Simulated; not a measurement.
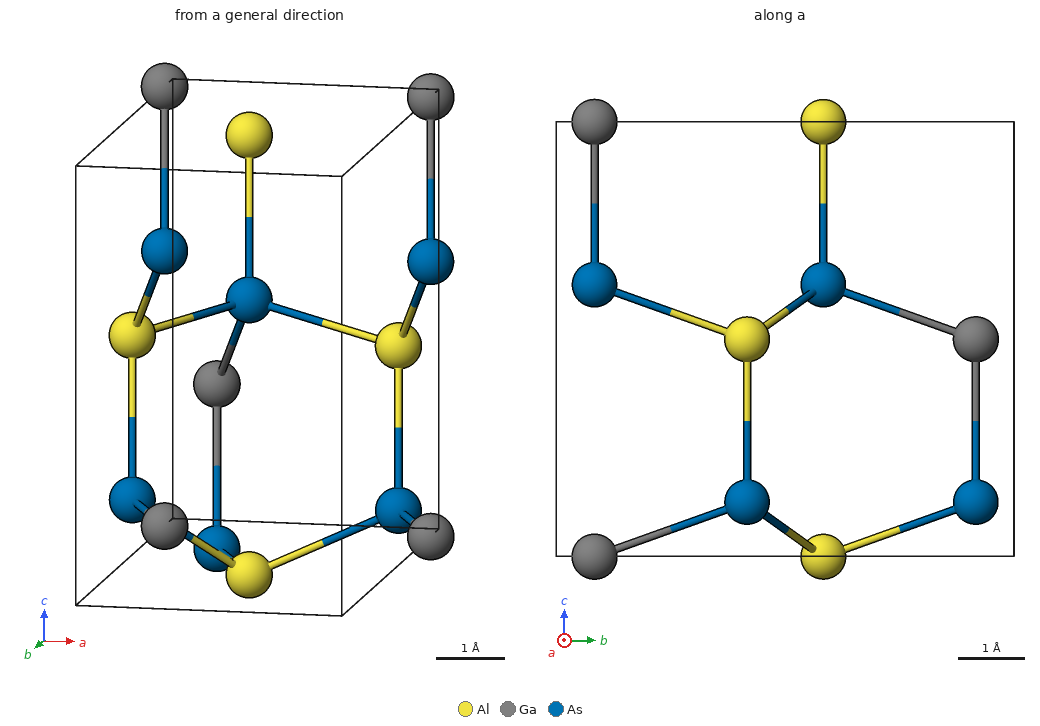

We look at a ball-and-stick model of the crystal from a general direction and along the a axis. One conventional unit cell is framed, with atoms on its boundary repeated.

Cell parameters: a = 4.046 Å, b = 7.007 Å, c = 6.658 Å, α = 90.00°, β = 90.00°, γ = 90.00°.

**Which compound is drawn?**

AlGaAs2. The cell holds 2 Al, 2 Ga, 4 As, counting shared atoms by their share.

**Space group?**

Pmn2_1 (No. 31), with Al on 2a, Ga on 2a, As on 2a and As on 2a.

**Describe the bonded network.**

The bonds build a three-dimensional framework.

Provenance: a structure listed in the Materials Project, with elements exchanged, so it need not be a known form of the compound. Earlier steps of the study may have refined or changed the cell and positions. It was set up as input for a calculation with the program.

Cost: the PBE cell relaxation behind this (8 atoms in its input) was stopped at its time limit after 3.5 min of wall time on one thread of Intel Xeon Platinum 8488C (Sapphire Rapids), with a peak memory of 0.94 GiB. The host was shared with other jobs. The program was a development build.
